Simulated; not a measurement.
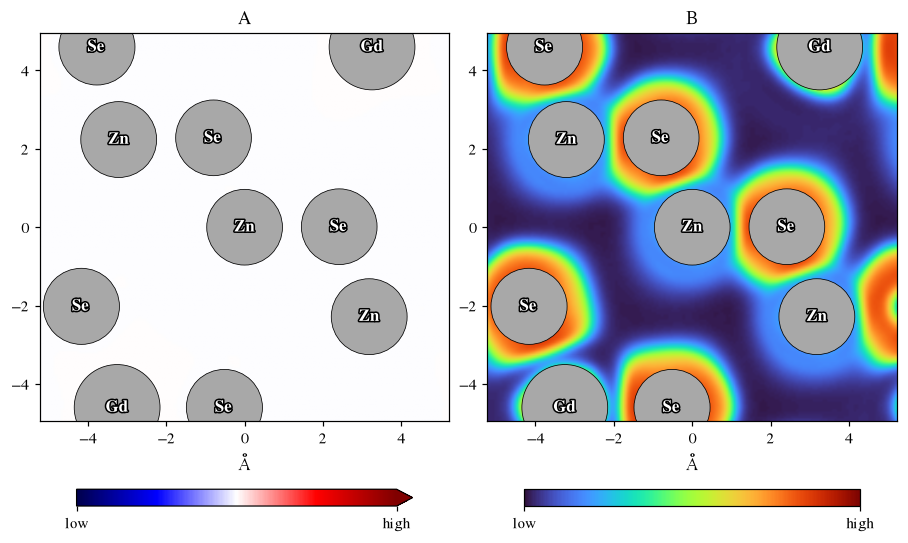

GdZn₁₅Se₁₆ (cell with a defect): 2 fields on the (001) plane of the calculation cell, with unlabelled colour scales. Grey discs cover the atomic cores.

Spin-polarised.

Level of theory: DFT PBEsol, scalar-relativistic, plane waves, PAW.

Question: The panels show electron localisation function and spin density in some order. Assign them.

Answer: Panel A: spin density (confined to the magnetic sites and close to zero elsewhere). Panel B: electron localisation function. From the grid: Zn–Se (2.42 Å): the ELF is about 0.60 at the midpoint. Gd–Se (2.74 Å): the ELF is about 0.35 at the midpoint.

The PBEsol relaxation behind this (32 atoms in its input) took 2.5 min (wall time) on 8 threads of Arm Neoverse V1, with a peak memory of 4 GiB. The host was shared with other jobs. The program was a development build.
